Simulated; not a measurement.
**CuO: a changed input and its effect**

System: CuO (Cccm, 4 atoms in the cell).
Method of the first run: DFT, PBE, plane waves, PAW, Ueff = 2 eV on Cu d, no spin polarisation.

The structure derives from a Materials Project entry. Text and figures count atoms from 1; the logs count them from 0 in places.

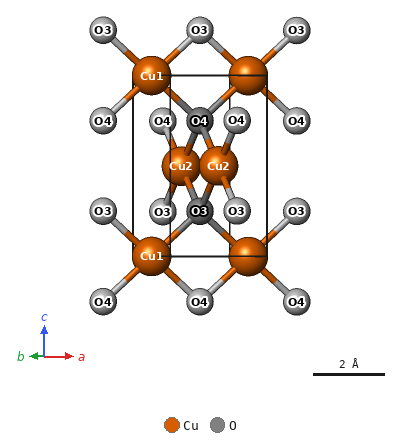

Fig. 1: The structure (ball-and-stick view of the cell of the calculation, seen at an oblique angle; neighbours outside the cell are drawn fainter; atoms are numbered from 1 in the order of the input). An atom can appear more than once, as a periodic image.

## Input, the first run
```yaml
crystal:
  lattice:
    - [2.082149689, -2.087942439, 0.0]
    - [2.082149689, 2.087942439, 0.0]
    - [0.0, 0.0, 5.1512621043]
  atoms:
    - { symbol: Cu, position: [0.0, 0.5, 0.0] }
    - { symbol: Cu, position: [0.5, 0.0, 0.5] }
    - { symbol: O, position: [0.5, 0.5, 0.25] }
    - { symbol: O, position: [0.5, 0.5, 0.75] }
basis:
  ecutwfc: 420
kpoints:
  mp_grid: { grid: [18, 18, 10] }
hamiltonian:
  xc: pbe
  hubbard: { sites: [{ species: Cu, l: d, u_eff: 2.0 }], double_counting: fll }
scf:
  occupations: { method: gaussian, width: 0.15 }
output:
  forces: true
  eigenvalues: true
  stress: true
```

Command:
```bash
dft run input.yaml --threads 1 --pin off --max-ram 2560MiB --backend cpu --events-out ev --progress --plain --runs-dir out
```

Hardware: 1 thread of Arm Neoverse V1, 24 GiB of memory available, shared host.

## Output, shortened to warnings, some set-up lines, iterations and results (the first run)
```
Basis set: ecut = 420 eV, 845 PW (Γ), exchange–correlation on 40×40×72 points (8 copies of the dense FFT grid, shifted against one another)
Symmetry: 8 space group operations
k-points: 546 of 3240
Initial density: superposition of atomic densities (chi_scale 0.1, normalization cell, long waves of neutral atoms under a Hubbard term (reshape's long-wave potential 0.00 eV rms, cloud 1.98 Å wide))
[...]
SCF iter   1: F=—  HF=-14381.319650 eV  |F-HF|=—  |Δ(HF+E_count)|=         —  Δρ=5.85e-2  dr2=7.74e-1  ethr=1.53e-3  ⟨swp⟩=1.0  Hψ=76661  notcnv=0
SCF iter   2: F=—  HF=-14382.364367 eV  |F-HF|=—  |Δ(HF+E_count)|=    1.04e0  Δρ=1.21e-1  dr2=3.79e0  ethr=1.53e-3  ⟨swp⟩=3.0  Hψ=34030  notcnv=0  defer=1  recentre
SCF iter   3: F=—  HF=-14381.593346 eV  |F-HF|=—  |Δ(HF+E_count)|=   7.71e-1  Δρ=3.74e-2  dr2=2.79e-1  ethr=1.53e-3  ⟨swp⟩=2.3  Hψ=37318  notcnv=0  defer=25
SCF iter   4: F=—  HF=-14381.641043 eV  |F-HF|=—  |Δ(HF+E_count)|=   4.77e-2  Δρ=1.93e-2  dr2=6.98e-2  ethr=5.58e-4  ⟨swp⟩=2.0  Hψ=28445  notcnv=0  defer=54
SCF iter   5: F=—  HF=-14381.644312 eV  |F-HF|=—  |Δ(HF+E_count)|=   3.27e-3  Δρ=7.05e-3  dr2=6.79e-3  ethr=1.40e-4  ⟨swp⟩=2.5  Hψ=24665  notcnv=0  defer=54
SCF iter   6: F=—  HF=-14381.646736 eV  |F-HF|=—  |Δ(HF+E_count)|=   2.42e-3  Δρ=2.20e-3  dr2=6.46e-4  ethr=1.36e-5  ⟨swp⟩=2.0  Hψ=24425  notcnv=0  defer=54
SCF iter   7: F=—  HF=-14381.646730 eV  |F-HF|=—  |Δ(HF+E_count)|=   5.67e-6  Δρ=7.49e-4  dr2=6.43e-5  ethr=1.29e-6  ⟨swp⟩=2.0  Hψ=24558  notcnv=0  defer=54
SCF iter   8: F=—  HF=-14381.646753 eV  |F-HF|=—  |Δ(HF+E_count)|=   2.34e-5  Δρ=2.13e-4  dr2=4.48e-6  ethr=1.29e-7  ⟨swp⟩=2.3  Hψ=25582  notcnv=0  defer=54
SCF iter   9: F=—  HF=-14381.646756 eV  |F-HF|=—  |Δ(HF+E_count)|=   2.45e-6  Δρ=6.14e-5  dr2=4.52e-7  ethr=8.97e-9  ⟨swp⟩=2.0  Hψ=24864  notcnv=0  defer=54
SCF iter  10: F=-14381.646756 eV  HF=-14381.646756 eV  |F-HF|=2.62e-9  |Δ(HF+E_count)|=   3.06e-7  Δρ=1.72e-5  dr2=3.62e-8  ethr=2.00e-10  ⟨swp⟩=5.3  Hψ=65350  notcnv=0
SCF 1 converged in 10 iterations: F = -14381.646756 eV  dr2 = 3.62e-8
SCF converged after 10 iterations
Free energy (F): -14381.646756 eV
Harris-Foulkes:  -14381.646756 eV  (|F-HF|=2.62e-9)
Internal energy: -14381.623189 eV  (E = F + TS)
E sigma→0 (E₀):  -14381.634973 eV
Entropy (-TS):   -0.023567 eV (-5.892 meV/atom)
Fermi energy:    10.482284 eV
--- Per-component energies (eV) ---
  E_band       = -944.939671
  E_kinetic    = 941.779968
  E_local      = -10206.853386  (includes V_loc(G=0)·N_el)
  E_nonlocal   = 880.137948
  E_hartree    = 4422.496906
  E_xc         = -323.003723
  E_vxc        = -414.535120  (∫ρ·V_xc dr)
  E_hubbard    = 0.898949  (on-site DFT+U / exact-exchange correction)
  E_vhub       = -17.106353  (the Hubbard potential's part of the band-sum identity)
  E_paw        = -3641.062262  (= ΣΔE_a)
  E_vpaw       = -973.371350  (= ΣTr[D̂ρ^β])
  E_aug_tail   = 0.005521  (compensation charges beyond the density's cutoff)
  E_ewald      = -6456.023110
  E_smearing   = -0.023567  (= −TS)
  E_closure    = -0.000000  (closes the sum)
  Σ components = -14381.646756   (vs F -14381.646756, Δ=0.00e0)
--- Forces (eV/Å), atoms counted from 1 ---
  atom   1  Cu     0.00000000     0.00000000     0.00000000
  atom   2  Cu    -0.00000000     0.00000000     0.00000000
  atom   3  O     -0.00000000     0.00000000     0.00000000
  atom   4  O      0.00000000     0.00000000    -0.00000000
  max |Σ_I F_I| component: 3.16e-29 eV/Å
--- Stress (GPa, compression-positive) ---
        0.851952      -0.000000       0.000000
       -0.000000       0.818344      -0.000000
        0.000000      -0.000000       1.220234
  P = ⅓ Tr σ = 0.9635 GPa (9.635 kbar)
Occupation matrices written to [file]
```

For the second run the input was changed thus:
```diff
-  hubbard: { sites: [{ species: Cu, l: d, u_eff: 2.0 }], double_counting: fll }
+  write_density: true
+  write_potential: true
+  elf: true
+  volumetric_format: npy
```

How does the second run compare with the first run?

The total energies belong to different models, so their difference says nothing on which is more stable or more accurate. The pressure goes from 0.96 to 0.01 GPa. The SCF takes 7 iterations against 10. The two runs start from different initial densities, which also moves the count.

## Output, shortened to warnings, some set-up lines, iterations and results (the second run)
```
Basis set: ecut = 420 eV, 845 PW (Γ), exchange–correlation on 40×40×72 points (8 copies of the dense FFT grid, shifted against one another)
Symmetry: 8 space group operations
k-points: 546 of 3240
Initial density: superposition of atomic densities (neutral atoms: chi_scale 0, normalization atom), corrected by the library's trained network
[...]
SCF iter   1: F=—  HF=-14382.579228 eV  |F-HF|=—  |Δ(HF+E_count)|=         —  Δρ=5.40e-3  dr2=4.15e-3  ethr=1.77e-3  ⟨swp⟩=5.0  Hψ=57224  notcnv=0
SCF iter   2: F=—  HF=-14382.578870 eV  |F-HF|=—  |Δ(HF+E_count)|=   3.58e-4  Δρ=1.48e-3  dr2=4.30e-4  ethr=8.30e-6  ⟨swp⟩=2.0  Hψ=29256  notcnv=0
SCF iter   3: F=—  HF=-14382.578797 eV  |F-HF|=—  |Δ(HF+E_count)|=   7.29e-5  Δρ=5.41e-4  dr2=7.66e-5  ethr=8.60e-7  ⟨swp⟩=2.0  Hψ=25678  notcnv=0
SCF iter   4: F=—  HF=-14382.578660 eV  |F-HF|=—  |Δ(HF+E_count)|=   1.37e-4  Δρ=5.37e-4  dr2=7.81e-5  ethr=1.53e-7  ⟨swp⟩=2.0  Hψ=30080  notcnv=0
SCF iter   5: F=—  HF=-14382.578645 eV  |F-HF|=—  |Δ(HF+E_count)|=   1.49e-5  Δρ=2.25e-4  dr2=1.32e-5  ethr=1.53e-7  ⟨swp⟩=2.4  Hψ=21498  notcnv=0
SCF iter   6: F=—  HF=-14382.578643 eV  |F-HF|=—  |Δ(HF+E_count)|=   2.59e-6  Δρ=5.36e-5  dr2=7.90e-7  ethr=2.63e-8  ⟨swp⟩=2.0  Hψ=20669  notcnv=0
SCF iter   7: F=-14382.578643 eV  HF=-14382.578643 eV  |F-HF|=1.32e-8  |Δ(HF+E_count)|=   1.34e-7  Δρ=7.40e-6  dr2=1.39e-8  ethr=2.00e-10  ⟨swp⟩=6.2  Hψ=104194  notcnv=0
SCF 1 converged in 7 iterations: F = -14382.578643 eV  dr2 = 1.39e-8
SCF converged after 7 iterations
Free energy (F): -14382.578643 eV
Harris-Foulkes:  -14382.578643 eV  (|F-HF|=1.32e-8)
Internal energy: -14382.553808 eV  (E = F + TS)
E sigma→0 (E₀):  -14382.566225 eV
Entropy (-TS):   -0.024835 eV (-6.209 meV/atom)
Fermi energy:    10.697454 eV
--- Per-component energies (eV) ---
  E_band       = -934.352771
  E_kinetic    = 941.020603
  E_local      = -10195.819922  (includes V_loc(G=0)·N_el)
  E_nonlocal   = 876.017959
  E_hartree    = 4412.920141
  E_xc         = -323.246413
  E_vxc        = -414.856729  (∫ρ·V_xc dr)
  E_paw        = -3637.428596  (= ΣΔE_a)
  E_vpaw       = -966.546728  (= ΣTr[D̂ρ^β])
  E_aug_tail   = 0.005529  (compensation charges beyond the density's cutoff)
  E_ewald      = -6456.023110
  E_smearing   = -0.024835  (= −TS)
  E_closure    = 0.000000  (closes the sum)
  Σ components = -14382.578643   (vs F -14382.578643, Δ=0.00e0)
--- Forces (eV/Å), atoms counted from 1 ---
  atom   1  Cu     0.00000000     0.00000000    -0.00000000
  atom   2  Cu     0.00000000     0.00000000     0.00000000
  atom   3  O     -0.00000000     0.00000000     0.00000000
  atom   4  O      0.00000000     0.00000000    -0.00000000
  max |Σ_I F_I| component: 1.58e-28 eV/Å
--- Stress (GPa, compression-positive) ---
        0.018532      -0.000000       0.000000
       -0.000000      -0.026016      -0.000000
        0.000000      -0.000000       0.025599
  P = ⅓ Tr σ = 0.0060 GPa (0.060 kbar)
```

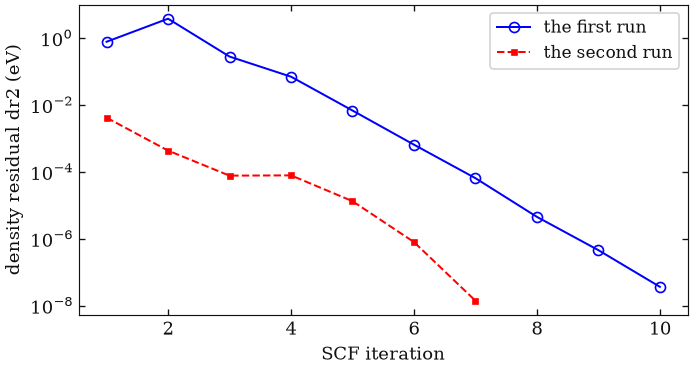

Fig. 2: Convergence of the two runs: density residual dr2 against the SCF iteration. The first run takes 10 iterations in all, and the second run takes 7.

## The two runs side by side

| quantity | the first run | the second run |
| --- | --- | --- |
| outcome | converged | converged |
| free energy per atom (eV) | −3595.4117 | −3595.6447 |
| energy per atom, smearing taken to zero (eV) | −3595.4087 | −3595.6416 |
| gap on the mesh (eV) | 0.00 | 0.00 |
| pressure (GPa) | 0.96 | 0.01 |
| largest force (eV/Å) | 0.000 | 0.000 |
| SCF iterations | 10 | 7 |
| irreducible k-points | 546 | 546 |
| plane waves at Γ | 845 | 845 |
| wall time (shared host) | 56 s | 42 s |

For both runs: The run has no spin polarisation, so a magnetic state may lie lower.
